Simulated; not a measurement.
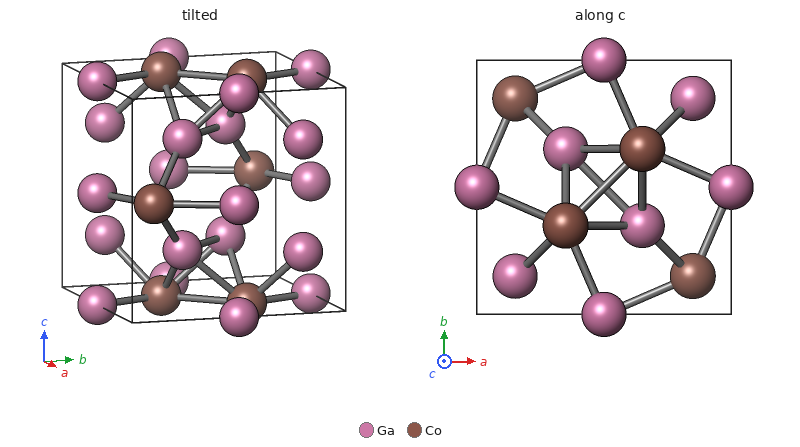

A ball-and-stick picture of a crystal structure, seen slightly off an axis and along the c axis. Lines trace the edges of the conventional unit cell.

Cell dimensions are a = 6.049 Å, b = 6.049 Å, c = 6.111 Å, α = 90.00°, β = 90.00°, γ = 90.00°.

**Work out the formula from the picture.**

Ga3Co. The cell holds 12 Ga, 4 Co, counting shared atoms by their share.

**Which of the 230 space groups is it?**

P4_2/mnm (No. 136), with Ga on 8j, Ga on 4c and Co on 4f.

Provenance: a structure based on an entry of the Crystallography Open Database. It was relaxed at fixed volume with DFT PBE, scalar-relativistic, plane waves, PAW.

At this level of theory the cell isn't at rest (compressed, at 17 GPa), so its distances can differ from those at equilibrium, the more so the softer the solid.

Run time: the PBE fixed-volume relaxation behind this (16 atoms in its input) needed 61 s on 4 threads (processor not recorded). The program was a development build.
